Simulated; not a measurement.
# KCl (Sylvite) (Fm-3m): convergence with wavefunction cutoff

Aim: find how far wavefunction cutoff must go before the results for KCl (Sylvite) settle, at PBE. This setting moves, with any that are tied to it; all else stays.

All numbers are computed with an electronic-structure code; they aren't measurements. Logs are shortened: lines on timing, memory, paths and dates and some standing lists are left out, and cuts for length are marked.

## 1. Starting point

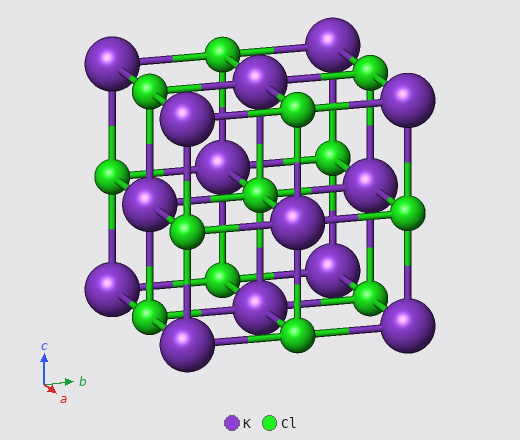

The structure, seen slightly off an axis (potassium purple, chlorine green).

## 2. With wavefunction cutoff 400 eV

File input.yaml:

```yaml
crystal:
  lattice:
    - [0.0, 3.14647, 3.14647]
    - [3.14647, 0.0, 3.14647]
    - [3.14647, 3.14647, 0.0]
  atoms:
    - { symbol: K, position: [0.0, 0.0, 0.0] }
    - { symbol: Cl, position: [0.5, 0.5, 0.5] }
hamiltonian:
  xc: pbe
  pseudopotentials: { kind: paw, level: accurate }
kpoints:
  mp_grid: { grid: [6, 6, 6] }
scf:
  occupations: { method: gaussian, width: 0.1 }
output:
  forces: true
  stress: true
  eigenvalues: true
basis:
  ecutwfc: "400 eV"
```

Potentials or basis: built-in PAW earlier set.

Command:

```console
dft run input.yaml --threads 2 --pin off --max-ram 5632MiB --backend cpu --events-out ev --progress --plain --runs-dir out
```

Wall time 0.29 s (2 threads of Intel Xeon 6975P-C (Granite Rapids), shared host); peak memory 0.31 GiB.

What came out:

* Free energy: -2620.8640 eV
* Pressure: 0.8 GPa
* Band gap on the k mesh: 5.19 eV, direct

## 3. With wavefunction cutoff 500 eV

Edit input.yaml of step 2 so:

```diff
@@ -20,2 +20,2 @@
 basis:
-  ecutwfc: "400 eV"
+  ecutwfc: "500 eV"
```

Potentials or basis: built-in PAW earlier set.

Command:

```console
dft run input.yaml --threads 2 --pin off --max-ram 5632MiB --backend cpu --events-out ev --progress --plain --runs-dir out
```

It took 0.38 s on 2 threads of Intel Xeon 6975P-C (Granite Rapids), shared host; peak memory 0.36 GiB.

Results:

```yaml
Free_energy: -2620.8645 eV
Pressure: 0.8 GPa
Band_gap_on_the_k_mesh: 5.19 eV, direct
```

## 4. With wavefunction cutoff 600 eV

Edit input.yaml of step 3 so:

```diff
@@ -20,2 +20,2 @@
 basis:
-  ecutwfc: "500 eV"
+  ecutwfc: "600 eV"
```

Command:

```console
dft run input.yaml --threads 2 --pin off --max-ram 5632MiB --backend cpu --events-out ev --progress --plain --runs-dir out
```

It took 0.43 s on 2 threads of Intel Xeon 6975P-C (Granite Rapids), shared host; peak memory 0.39 GiB.

What came out:

| Item | Value |
| --- | --- |
| Free energy | -2620.8646 eV |
| Pressure | 0.8 GPa |
| Band gap on the k mesh | 5.19 eV, direct |

## 5. With wavefunction cutoff 700 eV

Edit input.yaml of step 4 so:

```diff
@@ -20,2 +20,2 @@
 basis:
-  ecutwfc: "600 eV"
+  ecutwfc: "700 eV"
```

Command:

```console
dft run input.yaml --threads 2 --pin off --max-ram 5632MiB --backend cpu --events-out ev --progress --plain --runs-dir out
```

Wall time 0.5 s (2 threads of Intel Xeon 6975P-C (Granite Rapids), shared host); peak memory 0.41 GiB.

Results:

```yaml
Free_energy: -2620.8647 eV
Pressure: 0.8 GPa
Band_gap_on_the_k_mesh: 5.19 eV, direct
```

## 6. With wavefunction cutoff 850 eV

Edit input.yaml of step 5 so:

```diff
@@ -20,2 +20,2 @@
 basis:
-  ecutwfc: "700 eV"
+  ecutwfc: "850 eV"
```

Potentials or basis: built-in PAW earlier set.

Command:

```console
dft run input.yaml --threads 2 --pin off --max-ram 5632MiB --backend cpu --events-out ev --progress --plain --runs-dir out
```

It took 0.64 s on 2 threads of Intel Xeon 6975P-C (Granite Rapids), shared host; peak memory 0.44 GiB.

Results (log left out):

```
Free energy            : -2620.8648 eV
Pressure               : 0.8 GPa
Band gap on the k mesh : 5.19 eV, direct
```

## 7. With wavefunction cutoff 1000 eV

Edit input.yaml of step 6 so:

```diff
@@ -20,2 +20,2 @@
 basis:
-  ecutwfc: "850 eV"
+  ecutwfc: "1000 eV"
```

Command:

```console
dft run input.yaml --threads 2 --pin off --max-ram 5632MiB --backend cpu --events-out ev --progress --plain --runs-dir out
```

It took 0.77 s on 2 threads of Intel Xeon 6975P-C (Granite Rapids), shared host; peak memory 0.48 GiB.

Results (log left out):

```
Free energy            : -2620.8649 eV
Pressure               : 0.8 GPa
Band gap on the k mesh : 5.19 eV, direct
```

## 8. With wavefunction cutoff 1200 eV

Edit input.yaml of step 7 so:

```diff
@@ -20,2 +20,2 @@
 basis:
-  ecutwfc: "1000 eV"
+  ecutwfc: "1200 eV"
```

Command:

```console
dft run input.yaml --threads 2 --pin off --max-ram 5632MiB --backend cpu --events-out ev --progress --plain --runs-dir out
```

Wall time 1 s (2 threads of Intel Xeon 6975P-C (Granite Rapids), shared host); peak memory 0.54 GiB.

The run converged. Its results:

- Free energy: -2620.8649 eV
- Pressure: 0.8 GPa
- Band gap on the k mesh: 5.19 eV, direct

## 9. With wavefunction cutoff 1400 eV

Edit input.yaml of step 8 so:

```diff
@@ -20,2 +20,2 @@
 basis:
-  ecutwfc: "1200 eV"
+  ecutwfc: "1400 eV"
```

Potentials or basis: built-in PAW earlier set.

Command:

```console
dft run input.yaml --threads 2 --pin off --max-ram 5632MiB --backend cpu --events-out ev --progress --plain --runs-dir out
```

Run time: 1.3 s. Hardware: 2 threads of Intel Xeon 6975P-C (Granite Rapids), shared host; peak memory 0.61 GiB.

The run converged. Its results:

```yaml
Free_energy: -2620.8650 eV
Pressure: 0.8 GPa
Band_gap_on_the_k_mesh: 5.19 eV, direct
```

## 10. With wavefunction cutoff 1700 eV

Edit input.yaml of step 9 so:

```diff
@@ -20,2 +20,2 @@
 basis:
-  ecutwfc: "1400 eV"
+  ecutwfc: "1700 eV"
```

Potentials or basis: built-in PAW earlier set.

Command:

```console
dft run input.yaml --threads 2 --pin off --max-ram 5632MiB --backend cpu --events-out ev --progress --plain --runs-dir out
```

The program printed:

```text
Warning: RAYON_NUM_THREADS=2 ignored (pool sized by the plan → 2); use --threads N
Engine: dft, x86_64-unknown-linux-gnu
Pseudopotentials: kind: paw, level: accurate
Pseudopotential: K, paw, valence charge 9, recommended cutoff 420 eV (high), K.paw
Pseudopotential: Cl, paw, valence charge 7, recommended cutoff 900 eV (high), Cl.paw
Functional definition: PBE
  parameter kappa = 0.804
  parameter beta = 0.06672455060314922
  exchange = pbe_x(kappa = kappa, mu = beta*pi^2/3)
  correlation = pbe_c(beta = beta)
Crystal: 2 atoms, lattice volume = 62.302 Å³
Basis set: ecut = 1700 eV, 9841 PW (Γ), exchange–correlation on 120×120×120 points (8 copies of the dense FFT grid, shifted against one another)
Bands: 12, of which v1, the nominal top of the filled ones, is band 8 counted from 1 (7 counted from 0)
Symmetry: 48 space group operations
Space group: Fm-3m (ITA 225), of the structure as read, at distance tolerance 4.0e-5 Å
k-points: 16 of 216
Non-local potential: K, projectors of the file, l = 0: 2, l = 1: 2, l = 2: 2, l = 3: 1
Non-local potential: Cl, projectors of the file, l = 0: 2, l = 1: 2, l = 2: 2, l = 3: 1
PAW form: soft (Blöchl's): semilocal exchange-correlation on the pseudo side does not see the compensation charge
PAW one-centre angular grid: K, 194 points (default); XC on 64 Gauss nodes
PAW one-centre angular grid: Cl, 194 points (default); XC on 64 Gauss nodes
Initial density: superposition of atomic densities (chi_scale 0.1, normalization cell, long waves kept (reshape's long-wave potential 0.00 eV rms))
Initial wavefunctions: pseudopotential atomic-orbital guess
Functional: x = pbe(κ = 0.804, μ = 0.2195149727645171), c = pbe(β = 0.06672455060314922)
SCF iter   1: F=—  HF=-2621.987940 eV  |F-HF|=—  |Δ(HF+E_count)|=         —  Δρ=5.70e-2  dr2=2.84e0  ethr=3.10e-3  ⟨swp⟩=8.8  Hψ=1476  notcnv=0
preconditioner: auto → none  [insulator: Δε(μ)=3.627 eV  Ē_g=14.999 eV  σ=0.100 eV  W_gap=1.00  n_scr=14 (ndim 8)  ℏωp=17.6 eV  f_vac=0.001  D(μ)=0.00/eV (n_scr^D=0)  ε∞_Penn≈2.4]
SCF iter   2: F=—  HF=-2620.893476 eV  |F-HF|=—  |Δ(HF+E_count)|=    1.09e0  Δρ=2.01e-2  dr2=1.93e-1  ethr=3.10e-3  ⟨swp⟩=4.8  Hψ=622  notcnv=0
SCF iter   3: F=—  HF=-2620.856424 eV  |F-HF|=—  |Δ(HF+E_count)|=   3.71e-2  Δρ=8.93e-3  dr2=2.15e-2  ethr=1.20e-3  ⟨swp⟩=2.6  Hψ=323  notcnv=0
SCF iter   4: F=—  HF=-2620.863965 eV  |F-HF|=—  |Δ(HF+E_count)|=   7.54e-3  Δρ=2.12e-3  dr2=1.37e-3  ethr=1.35e-4  ⟨swp⟩=3.0  Hψ=369  notcnv=0
SCF iter   5: F=—  HF=-2620.865093 eV  |F-HF|=—  |Δ(HF+E_count)|=   1.13e-3  Δρ=1.54e-4  dr2=1.39e-5  ethr=8.56e-6  ⟨swp⟩=2.0  Hψ=319  notcnv=0
SCF iter   6: F=—  HF=-2620.865044 eV  |F-HF|=—  |Δ(HF+E_count)|=   4.83e-5  Δρ=3.00e-5  dr2=8.53e-7  ethr=8.69e-8  ⟨swp⟩=2.0  Hψ=304  notcnv=0
SCF iter   7: F=-2620.865044 eV  HF=-2620.865044 eV  |F-HF|=4.88e-9  |Δ(HF+E_count)|=   2.79e-7  Δρ=3.50e-6  dr2=9.86e-9  ethr=6.25e-10  ⟨swp⟩=9.1  Hψ=1332  notcnv=0
SCF 1 converged in 7 iterations: F = -2620.865044 eV  dr2 = 9.86e-9
SCF converged after 7 iterations
Free energy (F): -2620.865044 eV
Harris-Foulkes:  -2620.865044 eV  (|F-HF|=4.88e-9)
Internal energy: -2620.865044 eV  (E = F + TS)
E sigma→0 (E₀):  -2620.865044 eV
Fermi energy:    3.457540 eV
--- Per-component energies (eV) ---
  E_band       = -131.425202
  E_kinetic    = 402.078461
  E_local      = -1018.550351  (includes V_loc(G=0)·N_el)
  E_nonlocal   = 238.319320
  E_hartree    = 280.678361
  E_xc         = -242.253582
  E_vxc        = -272.051858  (∫ρ·V_xc dr)
  E_paw        = -1442.116606  (= ΣΔE_a)
  E_vpaw       = -42.578427  (= ΣTr[D̂ρ^β])
  E_aug_tail   = -0.000001  (compensation charges beyond the density's cutoff)
  E_ewald      = -839.020646
  E_smearing   = -0.000000  (= −TS)
  E_closure    = -0.000000  (closes the sum)
  Σ components = -2620.865044   (vs F -2620.865044, Δ=0.00e0)
--- Forces (eV/Å), atoms counted from 1 ---
  atom   1  K     -0.00000000     0.00000000     0.00000000
  atom   2  Cl    -0.00000000     0.00000000    -0.00000000
  max |Σ_I F_I| component: 1.19e-29 eV/Å
--- Stress (GPa, compression-positive) ---
        0.753735       0.000000      -0.000000
        0.000000       0.753735       0.000000
        0.000000      -0.000000       0.753735
  P = ⅓ Tr σ = 0.7537 GPa (7.537 kbar)
--- Band table (eV; the first three rows and the last of 16) ---
  k-point 0: bands = ["-26.3328", "-11.2556", "-9.7937", "-9.7937", "-9.7937", "0.8619", "0.8619", "0.8619", "6.0510", "9.2268", "9.2268", "9.2268"]
  k-point 1: bands = ["-26.3302", "-11.3070", "-9.7960", "-9.7960", "-9.7289", "0.5484", "0.7762", "0.7762", "6.6855", "9.0583", "9.5683", "9.5683"]
  k-point 2: bands = ["-26.3249", "-11.3992", "-9.8006", "-9.8006", "-9.6094", "0.0322", "0.6139", "0.6139", "7.9106", "9.1255", "10.4938", "10.4938"]
  k-point 15: bands = ["-26.3191", "-11.2298", "-9.9138", "-9.8707", "-9.7393", "0.2913", "0.4395", "0.5043", "8.1112", "9.7784", "9.9262", "11.0044"]
```

Run time: 1.7 s. Hardware: 2 threads of Intel Xeon 6975P-C (Granite Rapids), shared host; peak memory 0.66 GiB.

What came out:

```
Free energy            : -2620.8650 eV
Pressure               : 0.8 GPa
Band gap on the k mesh : 5.19 eV, direct
```

## 11. Summary

```csv
wavefunction cutoff,"energy less the tightest run, at zero smearing (meV/atom)",SCF cycles,CPU time (s),peak memory (GiB)
400 eV,0.51,7,0.48,0.31
500 eV,0.28,7,0.66,0.36
600 eV,0.24,7,0.77,0.39
700 eV,0.16,7,0.91,0.41
850 eV,0.13,7,1.2,0.44
1000 eV,0.09,7,1.4,0.48
1200 eV,0.06,7,1.9,0.54
1400 eV,0.03,7,2.4,0.61
1700 eV,0.00,7,3.2,0.66
```

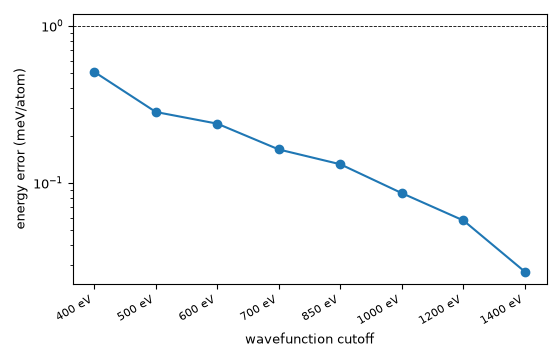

Size of the energy error against the tightest run, which is left out; errors under 0.01 meV/atom are drawn at 0.01, and the dashed line marks 1 meV/atom.

Against the tightest run, the energy stays within 1 meV/atom from 400 eV on. The tightest run that finished is the yardstick and may itself not be fully converged.
